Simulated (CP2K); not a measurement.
Geometry relaxation of BaTiO$_{3}$ (part 3 of 4)

The same run, continued: BaTiO$_{3}$ (5 atoms in the cell); DFT, PBE, Gaussian and plane waves, basis SZV-MOLOPT-SR-GTH, GTH potentials (CP2K 2026.2); 5×5×5 k-mesh. The structure derives from an entry of the Crystallography Open Database. The geometry comes from this level: r2SCAN.

Geometry of the input (Å; fractional positions):
```
3.9941  0.0000  0.0000
0.0000  3.9941  0.0000
-0.0000  0.0000  3.9941
Ba 0.5000  0.5000  0.5000
Ti -0.0000  0.0000  -0.0000
O  0.5000  0.0000  -0.0000
O  0.0000  0.5000  -0.0000
O  0.0000  0.0000  0.5000
```

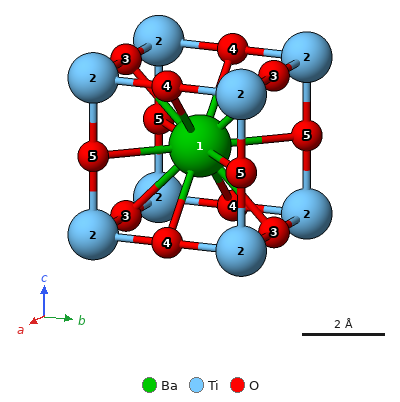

Fig. 1: The input geometry (ball-and-stick view of the cell of the calculation, seen slightly off an axis; atoms are numbered from 1 in the order of the input).

**The program's output, continued**
```
  ------------------------------------------------------------------------------
     1 Broy./Diag. 0.30E+00    1.2     1.93838838      -132.3865100189 -1.32E+02
     2 Broy./Diag. 0.30E+00    1.5     0.34722285      -128.5742111892  3.81E+00
     3 Broy./Diag. 0.30E+00    1.3     0.04832832      -130.1630461225 -1.59E+00
     4 Broy./Diag. 0.30E+00    1.5     0.14279337      -131.7255505379 -1.56E+00
     5 Broy./Diag. 0.30E+00    1.5     0.00736624      -131.9017532151 -1.76E-01
     6 Broy./Diag. 0.30E+00    1.5     0.01218402      -131.8359989202  6.58E-02
     7 Broy./Diag. 0.30E+00    1.5     0.00619382      -131.8302267297  5.77E-03
     8 Broy./Diag. 0.30E+00    1.6     0.00006541      -131.8261515803  4.08E-03
     9 Broy./Diag. 0.30E+00    1.4     0.00013139      -131.8256153438  5.36E-04
    10 Broy./Diag. 0.30E+00    1.5     0.00000562      -131.8257928454 -1.78E-04
    11 Broy./Diag. 0.30E+00    1.6     0.00000449      -131.8257618855  3.10E-05
    12 Broy./Diag. 0.30E+00    0.9     0.00000190      -131.8257392711  2.26E-05
    13 Broy./Diag. 0.30E+00    1.4     0.00000011      -131.8257315244  7.75E-06

  *** SCF run converged in    13 steps ***

  Electronic density on regular grids:        -40.0000000022       -0.0000000022
  Core density on regular grids:               39.9999999976       -0.0000000024
  Total charge density on r-space grids:       -0.0000000045
  Total charge density g-space grids:          -0.0000000045

  Overlap energy of the core charge distribution:               0.00000000000000
  Self energy of the core charge distribution:               -283.71747647941447
  Core Hamiltonian energy:                                     76.22839043280689
  Hartree energy:                                              97.89313449701956
  Exchange-correlation energy:                                -22.22977997476808
  Electronic entropic energy:                                  -0.00000000000001
  Fermi energy:                                                 0.40678017773750

  Total energy:                                              -131.82573152435612
  Total energy (extrapolated to T->0):                       -131.82573152435612

 ENERGY| Total FORCE_EVAL ( QS ) energy [hartree]           -131.825726313043731

 FORCES| Atomic forces [hartree/bohr]
 FORCES|   Atom     x               y               z               |f|
 FORCES|      1  3.17336237E-09 -3.29197859E-09  3.17337015E-09   5.56575510E-09
 FORCES|      2  6.76306891E-10  7.25101276E-10  6.76310562E-10   1.20023283E-09
 FORCES|      3  1.79528198E-09  7.66897560E-10  8.26162299E-10   2.11983806E-09
 FORCES|      4  8.26212171E-10 -1.81553556E-09  8.26225027E-10   2.15903768E-09
 FORCES|      5  8.26170319E-10  7.66903111E-10  1.79526491E-09   2.11982873E-09
 FORCES| Sum     7.29733373E-09 -2.84861220E-09  7.29733294E-09
 FORCES| Total atomic force                                       1.07059208E-08

 STRESS| Analytical stress tensor [bar]
 STRESS|                        x                   y                   z
 STRESS|      x        1.95087030623E+03  -8.88585991631E-04   2.51406369894E-03
 STRESS|      y       -8.88585991631E-04   1.95086485848E+03  -8.88583288223E-04
 STRESS|      z        2.51406369894E-03  -8.88583288223E-04   1.95086762619E+03
 STRESS| 1/3 Trace                                             1.95086759697E+03
 STRESS| Determinant                                           7.42477651644E+09

 STRESS| Eigenvectors and eigenvalues of the analytical stress tensor [bar]
 STRESS|                        1                   2                   3
 STRESS| Eigenvalues   1.95086459187E+03   1.95086617601E+03   1.95087202302E+03
 STRESS|      x           0.040594267128     -0.539929733556      0.840730627667
 STRESS|      y           0.967474687818     -0.189027926736     -0.168110592600
 STRESS|      z           0.249689474962      0.820209927845      0.514694900264

 SPGR STRESS| Symmetrized stress tensor [GPa]
 SPGR STRESS|                        x                   y                   z
 SPGR STRESS|      x        1.95086759697E-01   1.98050860474E-24   0.00000000000E+00
 SPGR STRESS|      y        1.98050860474E-24   1.95086759697E-01   0.00000000000E+00
 SPGR STRESS|      z        0.00000000000E+00   0.00000000000E+00   1.95086759697E-01
 SPGR STRESS| 1/3 Trace                                             1.95086759697E-01
 SPGR STRESS| Determinant                                           7.42477651647E-03

 SPGR STRESS| Eigenvectors and eigenvalues of the symmetrized stress tensor [GPa]
 SPGR STRESS|                        1                   2                   3
 SPGR STRESS| Eigenvalues   1.95086759697E-01   1.95086759697E-01   1.95086759697E-01
 SPGR STRESS|      x           0.000000000000      1.000000000000      0.000000000000
 SPGR STRESS|      y           1.000000000000      0.000000000000      0.000000000000
 SPGR STRESS|      z           0.000000000000      0.000000000000      1.000000000000

 OPT| **************************************************************************
 OPT| Step number                                                              3
 OPT| Optimization method                                                   BFGS
 OPT| Total energy [hartree]                                     -131.8257263130
 OPT| Internal pressure [bar]                                    1950.8675969651
 OPT| Effective energy change [hartree]                            -0.0001266152
 OPT| Predicted energy change [hartree]                            -0.0001123878
 OPT| Scaling factor                                                0.0000000000
 OPT| Step size                                                     0.0232326607
 OPT| Trust radius                                                  0.4724315332
 OPT| Decrease in energy                                                     YES
 OPT| Used time [s]                                                       20.800
 OPT|
 OPT| Maximum step size                                             0.0232326607
 OPT| Convergence limit for maximum step size                       0.0030000000
 OPT| Maximum step size is converged                                          NO
 OPT|
 OPT| RMS step size                                                 0.0087811204
 OPT| Convergence limit for RMS step size                           0.0015000000
 OPT| RMS step size is converged                                              NO
 OPT|
 OPT| Maximum gradient                                              0.0004000323
 OPT| Convergence limit for maximum gradient                        0.0003000000
 OPT| Maximum gradient is converged                                           NO
 OPT|
 OPT| RMS gradient                                                  0.0001511980
 OPT| Convergence limit for RMS gradient                            0.0003000000
 OPT| RMS gradient is converged                                              YES
 OPT|
 OPT| Pressure deviation [bar]                                   1950.8675969651
 OPT| Pressure tolerance [bar]                                    300.0000000000
 OPT| Pressure is converged                                                   NO
 OPT| **************************************************************************
 OPT| Estimated peak process memory after this step [MiB]                    315

 --------------------------
 OPTIMIZATION STEP:      4
 --------------------------

 CELL| Volume [angstrom^3]:                                            69.525235
 CELL| Vector a [angstrom]:       4.112     0.000     0.000   |a| =     4.111947
 CELL| Vector b [angstrom]:       0.000     4.112     0.000   |b| =     4.111947
 CELL| Vector c [angstrom]:       0.000     0.000     4.112   |c| =     4.111947
 CELL| Angle (b,c), alpha [degree]:                                    90.000000
 CELL| Angle (a,c), beta  [degree]:                                    90.000000
 CELL| Angle (a,b), gamma [degree]:                                    90.000000
 CELL| Numerically orthorhombic:                                             YES
 CELL| Periodicity                                                           XYZ

 Extrapolation method: initial_guess

 Number of electrons:                                                         40
 Number of occupied orbitals:                                                 20
 Number of molecular orbitals:                                                27

 Number of orbital functions:                                                 27
 Number of independent orbital functions:                                     27

 SCF WAVEFUNCTION OPTIMIZATION

  ------------------------------------------------------------------------------
     1 Broy./Diag. 0.30E+00    0.9     1.93835193      -132.3830902090 -1.32E+02
     2 Broy./Diag. 0.30E+00    1.1     0.34796606      -128.5757751443  3.81E+00
     3 Broy./Diag. 0.30E+00    1.6     0.04822466      -130.1634500537 -1.59E+00
     4 Broy./Diag. 0.30E+00    1.6     0.14292392      -131.7235673583 -1.56E+00
     5 Broy./Diag. 0.30E+00    1.5     0.00256624      -131.9035521572 -1.80E-01
     6 Broy./Diag. 0.30E+00    1.5     0.00529221      -131.8296409514  7.39E-02
     7 Broy./Diag. 0.30E+00    1.5     0.00253324      -131.8280172911  1.62E-03
     8 Broy./Diag. 0.30E+00    1.3     0.00009748      -131.8259990524  2.02E-03
     9 Broy./Diag. 0.30E+00    1.6     0.00010116      -131.8256868604  3.12E-04
    10 Broy./Diag. 0.30E+00    1.2     0.00000428      -131.8258090192 -1.22E-04
    11 Broy./Diag. 0.30E+00    1.4     0.00000363      -131.8257664110  4.26E-05
    12 Broy./Diag. 0.30E+00    1.7     0.00000229      -131.8257390070  2.74E-05
    13 Broy./Diag. 0.30E+00    1.3     0.00000012      -131.8257316430  7.36E-06

  *** SCF run converged in    13 steps ***

  Electronic density on regular grids:        -40.0000000021       -0.0000000021
  Core density on regular grids:               39.9999999977       -0.0000000023
  Total charge density on r-space grids:       -0.0000000044
  Total charge density g-space grids:          -0.0000000044

  Overlap energy of the core charge distribution:               0.00000000000000
  Self energy of the core charge distribution:               -283.71747647941447
  Core Hamiltonian energy:                                     76.22101595486062
  Hartree energy:                                              97.89859146142321
  Exchange-correlation energy:                                -22.22786257985473
  Electronic entropic energy:                                  -0.00000000000004
  Fermi energy:                                                 0.40487978378495

  Total energy:                                              -131.82573164298540
  Total energy (extrapolated to T->0):                       -131.82573164298537

 ENERGY| Total FORCE_EVAL ( QS ) energy [hartree]           -131.825728322698438

 FORCES| Atomic forces [hartree/bohr]
 FORCES|   Atom     x               y               z               |f|
 FORCES|      1  3.09374006E-09 -3.23556431E-09  3.09373997E-09   5.44162944E-09
 FORCES|      2  6.92569341E-10  7.40468564E-10  6.92571186E-10   1.22784398E-09
 FORCES|      3  1.75356709E-09  7.67172011E-10  8.24836950E-10   2.08420403E-09
 FORCES|      4  8.24879812E-10 -1.78094542E-09  8.24876085E-10   2.12899362E-09
 FORCES|      5  8.24832136E-10  7.67170363E-10  1.75356510E-09   2.08419984E-09
 FORCES| Sum     7.18958844E-09 -2.74169879E-09  7.18958929E-09
 FORCES| Total atomic force                                       1.05307781E-08

 STRESS| Analytical stress tensor [bar]
 STRESS|                        x                   y                   z
 STRESS|      x        3.67218469119E+01  -8.22310179104E-04   2.50750107227E-03
 STRESS|      y       -8.22310179104E-04   3.67167059750E+01  -8.22313455486E-04
 STRESS|      z        2.50750107227E-03  -8.22313455486E-04   3.67192094130E+01
 STRESS| 1/3 Trace                                             3.67192541000E+01
 STRESS| Determinant                                           4.95087027644E+04

 STRESS| Eigenvectors and eigenvalues of the analytical stress tensor [bar]
 STRESS|                        1                   2                   3
 STRESS| Eigenvalues   3.67164584627E+01   3.67177558748E+01   3.67235479624E+01
 STRESS|      x           0.022592148428     -0.541350616967      0.840493369599
 STRESS|      y           0.963330268658     -0.213045999313     -0.163114057224
 STRESS|      z           0.267365645356      0.813357800532      0.516686268442

 SPGR STRESS| Symmetrized stress tensor [GPa]
 SPGR STRESS|                        x                   y                   z
 SPGR STRESS|      x        3.67192541000E-03  -1.98050860474E-24   0.00000000000E+00
 SPGR STRESS|      y       -1.98050860474E-24   3.67192541000E-03   4.95127151185E-25
 SPGR STRESS|      z        0.00000000000E+00   4.95127151185E-25   3.67192541000E-03
 SPGR STRESS| 1/3 Trace                                             3.67192541000E-03
 SPGR STRESS| Determinant                                           4.95087032876E-08

 SPGR STRESS| Eigenvectors and eigenvalues of the symmetrized stress tensor [GPa]
 SPGR STRESS|                        1                   2                   3
 SPGR STRESS| Eigenvalues   3.67192541000E-03   3.67192541000E-03   3.67192541000E-03
 SPGR STRESS|      x           0.000000000000      1.000000000000      0.000000000000
 SPGR STRESS|      y           1.000000000000      0.000000000000      0.000000000000
 SPGR STRESS|      z           0.000000000000      0.000000000000      1.000000000000

 OPT| **************************************************************************
 OPT| Step number                                                              4
 OPT| Optimization method                                                   BFGS
 OPT| Total energy [hartree]                                     -131.8257283227
 OPT| Internal pressure [bar]                                      36.7192541000
 OPT| Effective energy change [hartree]                            -0.0000020097
 OPT| Predicted energy change [hartree]                            -0.0000019741
 OPT| Scaling factor                                                0.0000000000
 OPT| Step size                                                     0.0032898914
 OPT| Trust radius                                                  0.4724315332
 OPT| Decrease in energy                                                     YES
 OPT| Used time [s]                                                       20.175
 OPT|
 OPT| Maximum step size                                             0.0032898914
 OPT| Convergence limit for maximum step size                       0.0030000000
 OPT| Maximum step size is converged                                          NO
 OPT|
 OPT| RMS step size                                                 0.0012434621
 OPT| Convergence limit for RMS step size                           0.0015000000
 OPT| RMS step size is converged                                             YES
 OPT|
 OPT| Maximum gradient                                              0.0000075358
 OPT| Convergence limit for maximum gradient                        0.0003000000
 OPT| Maximum gradient is converged                                          YES
 OPT|
 OPT| RMS gradient                                                  0.0000028483
 OPT| Convergence limit for RMS gradient                            0.0003000000
 OPT| RMS gradient is converged                                              YES
 OPT|
 OPT| Pressure deviation [bar]                                     36.7192541000
 OPT| Pressure tolerance [bar]                                    300.0000000000
 OPT| Pressure is converged                                                  YES
 OPT| **************************************************************************
 OPT| Estimated peak process memory after this step [MiB]                    315

 --------------------------
 OPTIMIZATION STEP:      5
 --------------------------

 CELL| Volume [angstrom^3]:                                            69.526930
 CELL| Vector a [angstrom]:       4.112     0.000     0.000   |a| =     4.111980
 CELL| Vector b [angstrom]:       0.000     4.112     0.000   |b| =     4.111980
 CELL| Vector c [angstrom]:       0.000     0.000     4.112   |c| =     4.111980
 CELL| Angle (b,c), alpha [degree]:                                    90.000000
 CELL| Angle (a,c), beta  [degree]:                                    90.000000
 CELL| Angle (a,b), gamma [degree]:                                    90.000000
 CELL| Numerically orthorhombic:                                             YES
 CELL| Periodicity                                                           XYZ

 Extrapolation method: initial_guess

 Number of electrons:                                                         40
 Number of occupied orbitals:                                                 20
 Number of molecular orbitals:                                                27

 Number of orbital functions:                                                 27
 Number of independent orbital functions:                                     27

 SCF WAVEFUNCTION OPTIMIZATION
```

Timing: the PBE relaxation behind this (5 atoms in its input) took 2.5 min on 2 threads of Intel Xeon at 2.5 GHz (Skylake/Cascade Lake). Command: `cp2k.psmp -i run.inp`. The host was shared with other jobs.
